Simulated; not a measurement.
# Energy of SnO along a strain of the cell

System: SnO (C2/m, 8 atoms in the cell).
Method: DFT r2SCAN, scalar-relativistic, plane waves, PAW, no spin polarisation.

The 8 runs differ only in the geometry, by a strain of the cell at fixed fractional positions. Against run 5, the strain is εyz = η. The structure derives from a Materials Project entry.

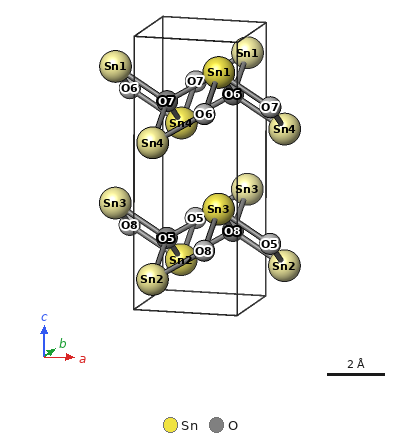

Figure 1. The structure of run 5 (ball-and-stick view of the cell of the calculation, seen slightly off an axis; neighbours outside the cell are drawn fainter; atoms are numbered from 1 in the order of the input). An atom can appear more than once, as a periodic image.

**Input of run 5**
```yaml
crystal:
  lattice:
    - [2.6923937338, -2.6923902845, -0.0100964636]
    - [2.6923937338, 2.6923902845, 0.0100964636]
    - [0.0, 0.0370550631, 9.8813501683]
  atoms:
    - { symbol: Sn, position: [0.7500922691, 0.2499077309, 0.8660960299] }
    - { symbol: Sn, position: [0.2499077309, 0.7500922691, 0.1339039701] }
    - { symbol: Sn, position: [0.7499077309, 0.2500922691, 0.3660960299] }
    - { symbol: Sn, position: [0.2500922691, 0.7499077309, 0.6339039701] }
    - { symbol: O, position: [0.249899182, 0.250100818, 0.25] }
    - { symbol: O, position: [0.750100818, 0.749899182, 0.75] }
    - { symbol: O, position: [0.250100818, 0.249899182, 0.75] }
    - { symbol: O, position: [0.749899182, 0.750100818, 0.25] }
basis:
  ecutwfc: 500
kpoints:
  mp_grid: { grid: [10, 10, 4] }
hamiltonian:
  xc: r2scan
scf:
  occupations: { method: gaussian, width: 0.03 }
output:
  forces: true
  stress: true
  eigenvalues: true
```

Command:
```bash
dft run input.yaml --threads 2 --pin off --max-ram 5120MiB --backend cpu --events-out ev --progress --plain --runs-dir out
```

Run 6 differs from it as follows:
```diff
-    - [2.6923937338, -2.6923902845, -0.0100964636]
-    - [2.6923937338, 2.6923902845, 0.0100964636]
-    - [0.0, 0.0370550631, 9.8813501683]
+    - [2.6923937338, -2.6923902845, -0.0168274393]
+    - [2.6923937338, 2.6923902845, 0.0168274393]
+    - [0.0, 0.0617584386, 9.8813501683]
```

**Results, with one run withheld**

| run | strain parameter η (%) | free energy per atom, from the lowest run given (meV) | pressure (GPa) | gap on the mesh (eV) |
| --- | --- | --- | --- | --- |
| 1 | −1.3750 | 1.10 | 0.05 | 0.37 |
| 2 | −1.1250 | 0.59 | 0.03 | 0.37 |
| 3 | −0.8750 | 0.22 | 0.02 | 0.37 |
| 4 | −0.1250 | 0.00 | 0.01 | 0.37 |
| 5 | 0.0000 | 0.09 | 0.01 | 0.37 |
| 6 | 0.2500 | ? | ? | ? |
| 7 | 0.3750 | 0.59 | 0.03 | 0.37 |
| 8 | 0.5000 | 0.82 | 0.04 | 0.37 |

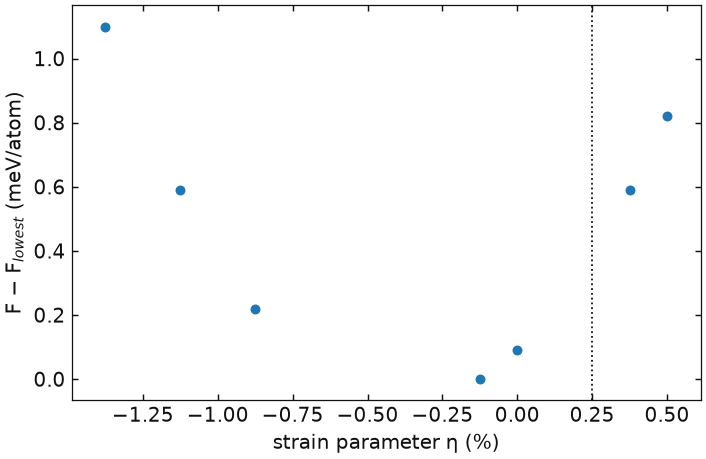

Figure 2. Free energy per atom of the runs given; the dotted line marks run 6.

Fit the runs given and predict run 6.

A cubic polynomial in the coordinate, fitted to the 7 runs given, misses them by under 0.01 meV per atom. With x = η + 0.3750, it reads F = −0.072696 − 0.0014242 x + 1.172 x² − 0.00033341 x³ (meV per atom). At run 6 it gives 0.38 meV per atom, and the run itself gives 0.38. The fit has its minimum at η = −0.3744 %.

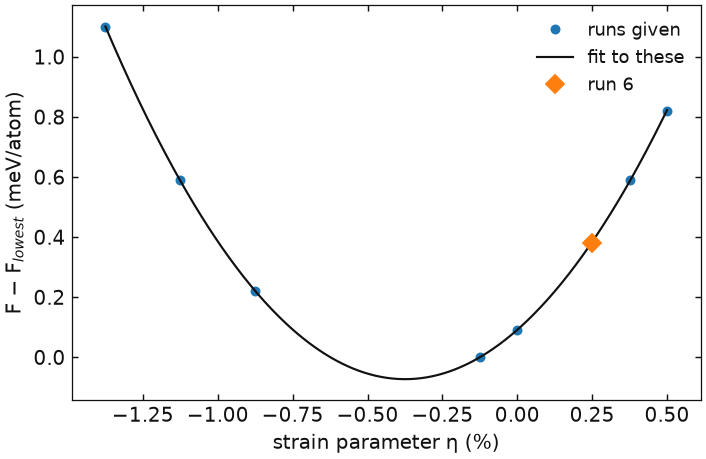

Figure 3. The fit and the withheld run.

**Output, shortened to warnings, some set-up lines, iterations and results (run 6)**
```
Basis set: ecut = 500 eV, 3609 PW (Γ), exchange–correlation on 120×120×300 points (64 copies of the dense FFT grid, shifted against one another)
Symmetry: 4 space group operations
k-points: 117 of 400
Initial density: superposition of atomic densities (neutral atoms: chi_scale 0, normalization atom), corrected by the library's trained network
[...]
SCF iter   1: F=—  HF=-26429.221283 eV  |F-HF|=—  |Δ(HF+E_count)|=         —  Δρ=8.10e-3  dr2=8.34e-2  dr2_τ=2.31e-1  ethr=1.77e-3  ⟨swp⟩=6.4  Hψ=21782  notcnv=0  defer=10
SCF iter   2: F=—  HF=-26429.379699 eV  |F-HF|=—  |Δ(HF+E_count)|=   1.58e-1  Δρ=4.90e-3  dr2=2.02e-2  dr2_τ=1.61e-3  ethr=1.04e-4  ⟨swp⟩=3.0  Hψ=9953  notcnv=0  defer=365
SCF iter   3: F=—  HF=-26429.380612 eV  |F-HF|=—  |Δ(HF+E_count)|=   9.13e-4  Δρ=1.06e-3  dr2=1.32e-3  dr2_τ=1.81e-4  ethr=2.53e-5  ⟨swp⟩=3.0  Hψ=10315  notcnv=0  defer=248
SCF iter   4: F=—  HF=-26429.380868 eV  |F-HF|=—  |Δ(HF+E_count)|=   2.56e-4  Δρ=2.70e-4  dr2=9.97e-5  dr2_τ=7.67e-6  ethr=1.65e-6  ⟨swp⟩=2.0  Hψ=7494  notcnv=0  defer=248
SCF iter   5: F=—  HF=-26429.380891 eV  |F-HF|=—  |Δ(HF+E_count)|=   2.31e-5  Δρ=1.31e-4  dr2=2.57e-5  dr2_τ=1.64e-6  ethr=1.25e-7  ⟨swp⟩=2.0  Hψ=7464  notcnv=0  defer=248
SCF iter   6: F=—  HF=-26429.380890 eV  |F-HF|=—  |Δ(HF+E_count)|=   8.75e-7  Δρ=2.92e-5  dr2=1.27e-6  dr2_τ=4.02e-8  ethr=3.21e-8  ⟨swp⟩=2.0  Hψ=7141  notcnv=0  defer=248
SCF iter   7: F=-26429.380890 eV  HF=-26429.380890 eV  |F-HF|=4.40e-8  |Δ(HF+E_count)|=   2.60e-7  Δρ=6.84e-6  dr2=6.61e-8  dr2_τ=2.01e-9  ethr=1.25e-10  ⟨swp⟩=9.4  Hψ=27771  …
SCF 1 converged in 7 iterations: F = -26429.380890 eV  dr2 = 6.61e-8
SCF converged after 7 iterations
Free energy (F): -26429.380890 eV
Harris-Foulkes:  -26429.380890 eV  (|F-HF|=4.40e-8)
Internal energy: -26429.380890 eV  (E = F + TS)
E sigma→0 (E₀):  -26429.380890 eV
Fermi energy:    9.827475 eV
--- Per-component energies (eV) ---
  E_band       = -449.808463
  E_kinetic    = 1452.045857
  E_local      = -5541.492123  (includes V_loc(G=0)·N_el)
  E_nonlocal   = 59.964388
  E_hartree    = 2985.334092
  E_xc         = -1793.183219
  E_vxc        = -840.030926  (∫ρ·V_xc dr)
  E_paw        = -17277.901459  (= ΣΔE_a)
  E_vpaw       = -1603.732070  (= ΣTr[D̂ρ^β])
  E_aug_tail   = 0.003993  (compensation charges beyond the density's cutoff)
  E_vtau       = 52.765840  (kinetic-family band-sum trace: ∫τ·v_τ [+ j·A + Jᵃ·Aᵃ] dr)
  E_ewald      = -6316.965934
  E_core_change = 2.813516  (= ΣΔE_core)
  E_smearing   = -0.000000  (= −TS)
  E_closure    = 0.000000  (closes the sum)
  Σ components = -26429.380890   (vs F -26429.380890, Δ=0.00e0)
--- Forces (eV/Å), atoms counted from 1 ---
  atom   1  Sn     0.00000000    -0.07116269     0.00545301
  atom   2  Sn    -0.00000000     0.07116269    -0.00545301
  atom   3  Sn     0.00000000    -0.07136893     0.00547483
  atom   4  Sn    -0.00000000     0.07136893    -0.00547483
  atom   5  O     -0.03879339    -0.00043000     0.00001731
  atom   6  O      0.03879339     0.00043000    -0.00001731
  atom   7  O     -0.03879339     0.00043000    -0.00001731
  atom   8  O      0.03879339    -0.00043000     0.00001731
  max |Σ_I F_I| component: 1.39e-17 eV/Å
--- Stress (GPa, compression-positive) ---
        0.022504       0.000000       0.000000
        0.000000       0.033396      -0.654541
        0.000000      -0.654541       0.018670
  P = ⅓ Tr σ = 0.0249 GPa (0.249 kbar)
```

Timing: 8 timed runs behind this (r2SCAN single point; inputs of 8 atoms) took 30 to 59 s of wall time each (median 40 s), on 2 threads of virtual AMD Turin (Zen 5). The hosts were shared, and the program was a development build.
